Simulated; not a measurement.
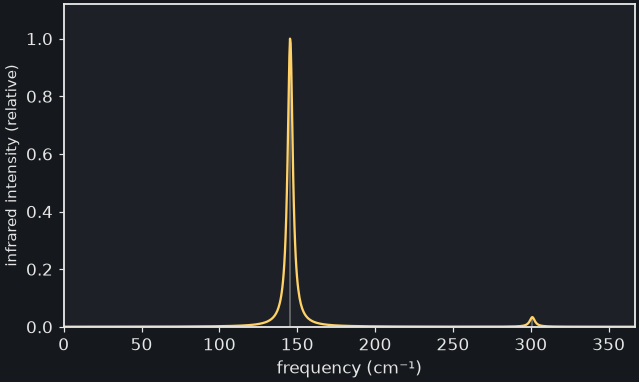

The figure shows the infrared spectrum of the zone-centre phonons for HfS₂, space group P-3m1 (No. 164). Lines are broadened by Lorentzians of 4 cm⁻¹ full width; the spectrum is scaled to its strongest line. These are zero-field (TO) frequencies; inactive modes don't show.

Starting cell:
```
Hf S
1.0
     3.63276    0.00000    0.00000
    -1.81638    3.14606    0.00000
     0.00000    0.00000    6.08987
Hf S
1 2
Cartesian
  0.0000 0.0000 0.0000
  1.8164 1.0487 4.6390
  0.0000 2.0974 1.4509
```

Method: infrared-active and silent optical phonons at the zone centre of an insulator with atoms at rest in the given cell, intensity summed over the level, zero macroscopic field, imaginary frequencies are negative; PAW. Level: PBE, no spin polarisation.

- wave cutoff: 420 eV
- k mesh: 12×12×6
- occupations: fixed
- pressure: 1 GPa

> Which are the strongest infrared lines?

The strongest infrared line is at 145.5 cm⁻¹, and no other reaches 6 % of it.

Limits of the calculation: weakly bound, no dispersion correction.

Timing: the PBE phonon run behind this needed 5.5 min of wall time on one thread of Intel Xeon at 2.8 GHz (Skylake/Cascade Lake), with a peak memory of 1.7 GiB. The host was shared, so the time is rough. The program was a development build.
